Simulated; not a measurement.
**Run report: SnO, geometry relaxation (part 1 of 3)**

The run: geometry relaxation of SnO (4 atoms in the cell). Method and program: DFT, PBE, plane waves, PAW, no spin polarisation.

The structure derives from a Materials Project entry. Some settings of this run were made unusual or wrong on purpose. Figures and captions count atoms from 1; the log counts them from 0 in places.

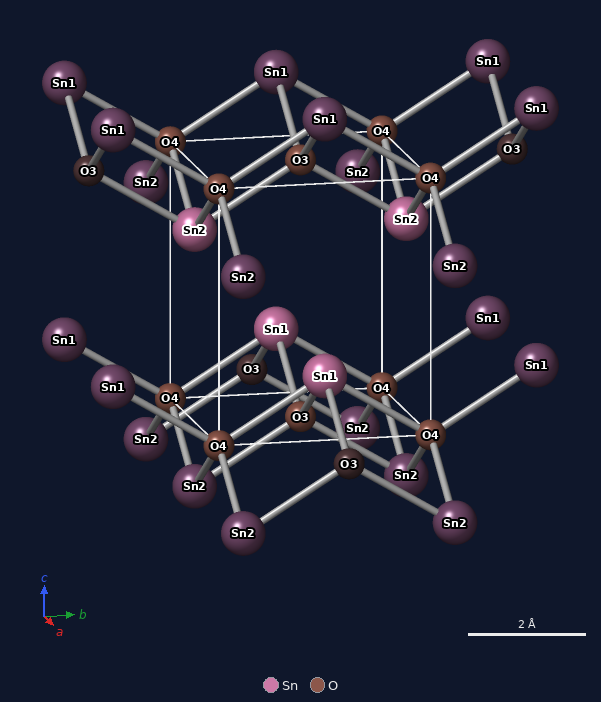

The input geometry (ball-and-stick view of the cell of the calculation, seen slightly off an axis; neighbours outside the cell are drawn fainter; atoms are numbered from 1 in the order of the input).

Outcome:

| quantity | value |
| --- | --- |
| outcome | converged |
| space group (tolerance 0.01 Å) | P4/nmm (129) |
| electrons treated | 40 |
| free energy | −13182.9767 eV |
| Fermi energy | 12.434 eV |
| gap on the k-point mesh | none (metallic) |
| pressure | 12.00 GPa |
| final volume | 59.90 Å³ |
| largest force (length of the vector) at the end | under 0.001 eV/Å |
| final cell | a = 3.722 Å, b = 3.722 Å, c = 4.325 Å, α = 90.00°, β = 90.00°, γ = 90.00° |
| hardware | 1 thread of Intel Xeon (Sapphire Rapids), 32 GiB of memory available, shared host |
| wall time | 2.2 min |
| peak memory | 0.53 GiB |

Remarks:

A setting was made wrong on purpose: an extremely tight threshold (`scf.convergence.dr2_threshold`). The threshold was met all the same, at the cost of more iterations.

Input file:
```yaml
crystal:
  lattice:
    - [3.714637642, 0.0, 0.0]
    - [0.0, 3.714637642, 0.0]
    - [0.0, 0.0, 4.5025331864]
  atoms:
    - { symbol: Sn, position: [0.0, 0.5, 0.2502482309] }
    - { symbol: Sn, position: [0.5, 0.0, 0.7497517691] }
    - { symbol: O, position: [0.5, 0.5, 0.0] }
    - { symbol: O, position: [0.0, 0.0, 0.0] }
basis:
  ecutwfc: 420
kpoints:
  mp_grid: { grid: [12, 12, 10] }
hamiltonian:
  xc: pbe
scf:
  occupations: { method: gaussian, width: 0.1 }
  convergence: { dr2_threshold: 1.0e-14 }
  max_iter: 50
output:
  forces: true
  eigenvalues: true
  stress: true
relax:
  adjacent_minimum: "off"
  f_tol: 0.008
  max_steps: 50
  cell: { stress_tol: 0.08, p_target: 12.0 }
```

Launch command:
```bash
dft run input.yaml --threads 1 --pin off --max-ram 2560MiB --backend cpu --events-out ev --progress --plain --runs-dir out
```

The program's output:
```
The last accepted step is kept in [file] (removed where the run ends without a failure and the disk answers)
Engine: dft, x86_64-unknown-linux-gnu
Pseudopotentials: kind: paw
Pseudopotential: Sn, paw, valence charge 14, recommended cutoff 420 eV (normal), Sn.paw
Pseudopotential: O, paw, valence charge 6, recommended cutoff 420 eV (normal), O.paw
Functional definition: PBE
  parameter kappa = 0.804
  parameter beta = 0.06672455060314922
  exchange = pbe_x(kappa = kappa, mu = beta*pi^2/3)
  correlation = pbe_c(beta = beta)
Crystal: 4 atoms, lattice volume = 62.128 Å³
Basis set: ecut = 420 eV, 1231 PW (Γ), exchange–correlation on 50×50×64 points (8 copies of the dense FFT grid, shifted against one another)
Bands: 24, of which v1, the nominal top of the filled ones, is band 20 counted from 1 (19 counted from 0)
Symmetry: 16 space group operations
Space group: P4/nmm (ITA 129), of the structure as read, at distance tolerance 4.0e-5 Å
k-points: 168 of 1440
Non-local potential: Sn, projectors of the file, l = 0: 2, l = 1: 2, l = 2: 2, l = 3: 2
Non-local potential: O, projectors of the file, l = 0: 2, l = 1: 2, l = 2: 1
PAW form: soft (Blöchl's): semilocal exchange-correlation on the pseudo side does not see the compensation charge
PAW one-centre angular grid: Sn, 590 points (default); XC on 64 Gauss nodes
PAW one-centre angular grid: O, 110 points (default); XC on 64 Gauss nodes
Initial density: superposition of atomic densities (neutral atoms: chi_scale 0, normalization atom), corrected by the library's trained network
Initial wavefunctions: pseudopotential atomic-orbital guess
Functional: x = pbe(κ = 0.804, μ = 0.2195149727645171), c = pbe(β = 0.06672455060314922)
SCF iter   1: F=—  HF=-13183.040594 eV  |F-HF|=—  |Δ(HF+E_count)|=         —  Δρ=3.24e-3  dr2=2.13e-3  ethr=1.77e-3  ⟨swp⟩=5.7  Hψ=18167  notcnv=0
preconditioner: auto → Kerker (q_TF=auto, 2.535 Å⁻¹)  [metal: Δε(μ)=0.059 eV  Ē_g=18.620 eV  σ=0.100 eV  W_gap=0.30  n_scr=18 (ndim 8)  ℏωp=29.8 eV  f_vac=0.002  D(μ)=0.50/eV (n_scr^D=0)]
SCF iter   2: F=—  HF=-13183.040446 eV  |F-HF|=—  |Δ(HF+E_count)|=   1.48e-4  Δρ=1.68e-3  dr2=7.94e-4  ethr=5.33e-6  ⟨swp⟩=2.2  Hψ=7726  notcnv=0
SCF iter   3: F=—  HF=-13183.040658 eV  |F-HF|=—  |Δ(HF+E_count)|=   2.12e-4  Δρ=6.44e-4  dr2=1.89e-4  ethr=1.98e-6  ⟨swp⟩=2.7  Hψ=6286  notcnv=0
SCF iter   4: F=—  HF=-13183.040687 eV  |F-HF|=—  |Δ(HF+E_count)|=   2.94e-5  Δρ=1.84e-4  dr2=2.54e-5  ethr=4.73e-7  ⟨swp⟩=2.0  Hψ=5341  notcnv=0
SCF iter   5: F=—  HF=-13183.040657 eV  |F-HF|=—  |Δ(HF+E_count)|=   3.00e-5  Δρ=5.89e-5  dr2=2.95e-6  ethr=6.36e-8  ⟨swp⟩=2.2  Hψ=5283  notcnv=0
SCF iter   6: F=—  HF=-13183.040659 eV  |F-HF|=—  |Δ(HF+E_count)|=   1.56e-6  Δρ=2.20e-5  dr2=3.42e-7  ethr=7.37e-9  ⟨swp⟩=2.2  Hψ=6512  notcnv=0
SCF iter   7: F=—  HF=-13183.040659 eV  |F-HF|=—  |Δ(HF+E_count)|=   2.94e-7  Δρ=6.55e-6  dr2=2.70e-8  ethr=8.54e-10  ⟨swp⟩=2.0  Hψ=5410  notcnv=0
SCF iter   8: F=—  HF=-13183.040659 eV  |F-HF|=—  |Δ(HF+E_count)|=   3.65e-8  Δρ=1.66e-6  dr2=1.91e-9  ethr=6.75e-11  ⟨swp⟩=2.4  Hψ=6465  notcnv=0
SCF iter   9: F=—  HF=-13183.040659 eV  |F-HF|=—  |Δ(HF+E_count)|=  8.31e-10  Δρ=4.08e-7  dr2=2.56e-10  ethr=4.77e-12  ⟨swp⟩=2.0  Hψ=7036  notcnv=0
SCF iter  10: F=—  HF=-13183.040659 eV  |F-HF|=—  |Δ(HF+E_count)|=  4.73e-11  Δρ=1.51e-7  dr2=3.33e-11  ethr=6.40e-13 (applied; sched 1.00e-12)  ⟨swp⟩=2.0  Hψ=7350  notcnv=0
SCF iter  11: F=—  HF=-13183.040659 eV  |F-HF|=—  |Δ(HF+E_count)|=  9.09e-12  Δρ=6.43e-8  dr2=5.28e-12  ethr=8.32e-14 (applied; sched 1.00e-12)  ⟨swp⟩=2.3  Hψ=5988  notcnv=0
SCF iter  12: F=—  HF=-13183.040659 eV  |F-HF|=—  |Δ(HF+E_count)|=  3.64e-12  Δρ=1.85e-8  dr2=1.81e-13  ethr=1.32e-14 (applied; sched 1.00e-12)  ⟨swp⟩=2.1  Hψ=7308  notcnv=0
SCF iter  13: F=—  HF=-13183.040659 eV  |F-HF|=—  |Δ(HF+E_count)|=  1.82e-12  Δρ=7.58e-9  dr2=3.99e-14  ethr=4.53e-16 (applied; sched 1.00e-12)  ⟨swp⟩=2.1  Hψ=5530  notcnv=0
SCF iter  14: F=-13183.040659 eV  HF=-13183.040659 eV  |F-HF|=5.46e-12  |Δ(HF+E_count)|=  1.82e-12  Δρ=2.74e-9  dr2=4.41e-15  ethr=1.00e-12  ⟨swp⟩=4.8  Hψ=12608  notcnv=0
SCF 1 converged in 14 iterations: F = -13183.040659 eV  dr2 = 4.41e-15
  greatest PAW one-centre occupation: 0.994 electrons in one spin orbital (limit 2), on the Sn atom at site 1 (counted from 0), in its partial waves of l = 2
relax step   1: F+E_penalty+E_count = -13183.04065905 eV  Δ(F+E_penalty+E_count) = +0.000e0 eV  max|allowed force component| = 1.214e0 eV/Å  Δτ_max = 0.0000 Å  P = +13.856 GPa  Ω = 62.128 Å³  (14 SCF iters, accepted)
Crystal: 4 atoms, lattice volume = 57.446 Å³
Basis set: ecut = 420 eV, 1127 PW (Γ), exchange–correlation on 50×50×64 points (8 copies of the dense FFT grid, shifted against one another)
Initial density: handed on by an earlier stage of this run
Initial wavefunctions: those handed on with the density
iter 1 solved again at ethr=2.18e-4 eV; its pass at ethr=3.10e-3 eV (dr2=8.74e-2 eV) is discarded
SCF iter   1: F=—  HF=-13182.752534 eV  |F-HF|=—  |Δ(HF+E_count)|=         —  Δρ=1.57e-2  dr2=8.85e-2  ethr=2.18e-4  ⟨swp⟩=1.4  Hψ=24096  notcnv=0
preconditioner: auto → Kerker (q_TF=auto, 2.569 Å⁻¹)  [metal: Δε(μ)=0.030 eV  Ē_g=18.504 eV  σ=0.100 eV  W_gap=0.17  n_scr=18 (ndim 8)  ℏωp=31.0 eV  f_vac=0.000  D(μ)=0.72/eV (n_scr^D=2)]
SCF iter   2: F=—  HF=-13182.730909 eV  |F-HF|=—  |Δ(HF+E_count)|=   2.16e-2  Δρ=8.09e-3  dr2=2.42e-2  ethr=2.18e-4  ⟨swp⟩=3.0  Hψ=7638  notcnv=0
SCF iter   3: F=—  HF=-13182.723963 eV  |F-HF|=—  |Δ(HF+E_count)|=   6.95e-3  Δρ=2.01e-3  dr2=2.31e-3  ethr=6.05e-5  ⟨swp⟩=2.6  Hψ=7635  notcnv=0
SCF iter   4: F=—  HF=-13182.723482 eV  |F-HF|=—  |Δ(HF+E_count)|=   4.81e-4  Δρ=7.27e-4  dr2=3.21e-4  ethr=5.76e-6  ⟨swp⟩=2.6  Hψ=6601  notcnv=0
SCF iter   5: F=—  HF=-13182.723417 eV  |F-HF|=—  |Δ(HF+E_count)|=   6.49e-5  Δρ=2.51e-4  dr2=4.07e-5  ethr=8.02e-7  ⟨swp⟩=3.0  Hψ=7787  notcnv=0
SCF iter   6: F=—  HF=-13182.723413 eV  |F-HF|=—  |Δ(HF+E_count)|=   4.38e-6  Δρ=7.18e-5  dr2=3.13e-6  ethr=1.02e-7  ⟨swp⟩=3.0  Hψ=7590  notcnv=0
SCF iter   7: F=—  HF=-13182.723416 eV  |F-HF|=—  |Δ(HF+E_count)|=   2.97e-6  Δρ=1.59e-5  dr2=1.28e-7  ethr=7.82e-9  ⟨swp⟩=2.1  Hψ=5476  notcnv=0
SCF iter   8: F=—  HF=-13182.723416 eV  |F-HF|=—  |Δ(HF+E_count)|=   2.04e-7  Δρ=3.71e-6  dr2=9.34e-9  ethr=3.20e-10  ⟨swp⟩=3.0  Hψ=8010  notcnv=0
SCF iter   9: F=—  HF=-13182.723416 eV  |F-HF|=—  |Δ(HF+E_count)|=   4.92e-9  Δρ=1.32e-6  dr2=1.65e-9  ethr=2.34e-11  ⟨swp⟩=2.2  Hψ=6927  notcnv=0
SCF iter  10: F=—  HF=-13182.723416 eV  |F-HF|=—  |Δ(HF+E_count)|=  5.09e-11  Δρ=4.72e-7  dr2=3.23e-10  ethr=4.12e-12  ⟨swp⟩=2.0  Hψ=7223  notcnv=0
SCF iter  11: F=—  HF=-13182.723416 eV  |F-HF|=—  |Δ(HF+E_count)|=  6.55e-11  Δρ=1.33e-7  dr2=1.96e-11  ethr=8.07e-13 (applied; sched 1.00e-12)  ⟨swp⟩=2.0  Hψ=7248  notcnv=0
SCF iter  12: F=—  HF=-13182.723416 eV  |F-HF|=—  |Δ(HF+E_count)|=  1.09e-11  Δρ=6.92e-8  dr2=3.53e-12  ethr=4.90e-14 (applied; sched 1.00e-12)  ⟨swp⟩=2.0  Hψ=7348  notcnv=0
SCF iter  13: F=—  HF=-13182.723416 eV  |F-HF|=—  |Δ(HF+E_count)|=    0.00e0  Δρ=4.04e-8  dr2=6.83e-13  ethr=8.81e-15 (applied; sched 1.00e-12)  ⟨swp⟩=2.0  Hψ=7399  notcnv=0
SCF iter  14: F=—  HF=-13182.723416 eV  |F-HF|=—  |Δ(HF+E_count)|=  3.64e-12  Δρ=1.71e-8  dr2=1.33e-13  ethr=1.71e-15 (applied; sched 1.00e-12)  ⟨swp⟩=2.0  Hψ=5719  notcnv=0
SCF iter  15: F=-13182.723416 eV  HF=-13182.723416 eV  |F-HF|=5.46e-12  |Δ(HF+E_count)|=  3.64e-12  Δρ=4.26e-9  dr2=9.21e-15  ethr=1.00e-12  ⟨swp⟩=3.1  Hψ=14827  notcnv=0
the search or the solves at the SCF's close seem to have found levels that the self-consistency loop had missed (the run counts 1). By its estimate they hold under 1e-12 electrons; where the run keeps them, the occupations were computed again with them
SCF 2 converged in 15 iterations: F = -13182.723416 eV  dr2 = 9.21e-15
  greatest PAW one-centre occupation: 0.993 electrons in one spin orbital (limit 2), on the Sn atom at site 1 (counted from 0), in its partial waves of l = 2
relax step   2: F+E_penalty+E_count = -13182.72341589 eV  Δ(F+E_penalty+E_count) = +3.172e-1 eV  max|allowed force component| = 9.776e-1 eV/Å  Δτ_max = 0.1566 Å  P = +14.116 GPa  Ω = 57.446 Å³  energy of the carried Pulay correction = +1.680e-2 eV  (15 SCF iters, accepted)
Crystal: 4 atoms, lattice volume = 59.972 Å³
Basis set: ecut = 420 eV, 1183 PW (Γ), exchange–correlation on 50×50×64 points (8 copies of the dense FFT grid, shifted against one another)
iter 1 solved again at ethr=6.05e-5 eV; its pass at ethr=3.10e-3 eV (dr2=2.42e-2 eV) is discarded
SCF iter   1: F=—  HF=-13182.994592 eV  |F-HF|=—  |Δ(HF+E_count)|=         —  Δρ=8.04e-3  dr2=2.46e-2  ethr=6.05e-5  ⟨swp⟩=1.8  Hψ=23332  notcnv=0
preconditioner: auto → Kerker (q_TF=auto, 2.550 Å⁻¹)  [metal: Δε(μ)=0.046 eV  Ē_g=18.606 eV  σ=0.100 eV  W_gap=0.25  n_scr=18 (ndim 8)  ℏωp=30.3 eV  f_vac=0.000  D(μ)=0.36/eV (n_scr^D=0)]
SCF iter   2: F=—  HF=-13182.987656 eV  |F-HF|=—  |Δ(HF+E_count)|=   6.94e-3  Δρ=4.05e-3  dr2=6.45e-3  ethr=6.05e-5  ⟨swp⟩=2.0  Hψ=7227  notcnv=0
SCF iter   3: F=—  HF=-13182.985728 eV  |F-HF|=—  |Δ(HF+E_count)|=   1.93e-3  Δρ=8.05e-4  dr2=4.68e-4  ethr=1.61e-5  ⟨swp⟩=2.0  Hψ=5933  notcnv=0
SCF iter   4: F=—  HF=-13182.985661 eV  |F-HF|=—  |Δ(HF+E_count)|=   6.71e-5  Δρ=3.77e-4  dr2=7.47e-5  ethr=1.17e-6  ⟨swp⟩=3.0  Hψ=7578  notcnv=0
SCF iter   5: F=—  HF=-13182.985631 eV  |F-HF|=—  |Δ(HF+E_count)|=   3.02e-5  Δρ=1.79e-4  dr2=2.07e-5  ethr=1.87e-7  ⟨swp⟩=2.0  Hψ=5674  notcnv=0
SCF iter   6: F=—  HF=-13182.985625 eV  |F-HF|=—  |Δ(HF+E_count)|=   6.56e-6  Δρ=4.01e-5  dr2=1.43e-6  ethr=5.18e-8  ⟨swp⟩=2.4  Hψ=6240  notcnv=0
SCF iter   7: F=—  HF=-13182.985624 eV  |F-HF|=—  |Δ(HF+E_count)|=   1.41e-7  Δρ=1.12e-5  dr2=8.71e-8  ethr=3.56e-9  ⟨swp⟩=2.6  Hψ=6881  notcnv=0
SCF iter   8: F=—  HF=-13182.985624 eV  |F-HF|=—  |Δ(HF+E_count)|=   4.68e-8  Δρ=2.18e-6  dr2=2.41e-9  ethr=2.18e-10  ⟨swp⟩=2.8  Hψ=7701  notcnv=0
SCF iter   9: F=—  HF=-13182.985624 eV  |F-HF|=—  |Δ(HF+E_count)|=  5.20e-10  Δρ=6.92e-7  dr2=2.72e-10  ethr=6.02e-12  ⟨swp⟩=2.0  Hψ=7399  notcnv=0
SCF iter  10: F=—  HF=-13182.985624 eV  |F-HF|=—  |Δ(HF+E_count)|=  4.91e-11  Δρ=1.99e-7  dr2=2.75e-11  ethr=6.79e-13 (applied; sched 1.00e-12)  ⟨swp⟩=2.0  Hψ=7354  notcnv=0
SCF iter  11: F=—  HF=-13182.985624 eV  |F-HF|=—  |Δ(HF+E_count)|=  9.09e-12  Δρ=8.37e-8  dr2=5.39e-12  ethr=6.87e-14 (applied; sched 1.00e-12)  ⟨swp⟩=2.0  Hψ=7357  notcnv=0
SCF iter  12: F=—  HF=-13182.985624 eV  |F-HF|=—  |Δ(HF+E_count)|=  7.28e-12  Δρ=2.96e-8  dr2=5.24e-13  ethr=1.35e-14 (applied; sched 1.00e-12)  ⟨swp⟩=2.0  Hψ=7383  notcnv=0
SCF iter  13: F=—  HF=-13182.985624 eV  |F-HF|=—  |Δ(HF+E_count)|=  3.64e-12  Δρ=1.47e-8  dr2=1.69e-13  ethr=1.31e-15 (applied; sched 1.00e-12)  ⟨swp⟩=2.4  Hψ=6808  notcnv=0
SCF iter  14: F=—  HF=-13182.985624 eV  |F-HF|=—  |Δ(HF+E_count)|=  5.46e-12  Δρ=5.60e-9  dr2=1.75e-14  ethr=4.23e-16 (applied; sched 1.00e-12)  ⟨swp⟩=2.0  Hψ=5362  notcnv=0
SCF iter  15: F=-13182.985624 eV  HF=-13182.985624 eV  |F-HF|=3.64e-12  |Δ(HF+E_count)|=  1.82e-12  Δρ=2.34e-9  dr2=4.12e-15  ethr=1.00e-12  ⟨swp⟩=4.0  Hψ=12437  notcnv=0
the search or the solves at the SCF's close seem to have found levels that the self-consistency loop had missed (the run counts 1). By its estimate they hold under 1e-12 electrons; where the run keeps them, the occupations were computed again with them
SCF 3 converged in 15 iterations: F = -13182.985624 eV  dr2 = 4.12e-15
relax step   3: F+E_penalty+E_count = -13182.98562448 eV  Δ(F+E_penalty+E_count) = -2.622e-1 eV  max|allowed force component| = 6.131e-2 eV/Å  Δτ_max = 0.0745 Å  P = +12.479 GPa  Ω = 59.972 Å³  energy of the carried Pulay correction = +7.577e-3 eV  (15 SCF iters, accepted)
Crystal: 4 atoms, lattice volume = 59.955 Å³
iter 1 solved again at ethr=9.04e-8 eV; its pass at ethr=3.10e-3 eV (dr2=3.61e-5 eV) is discarded
```
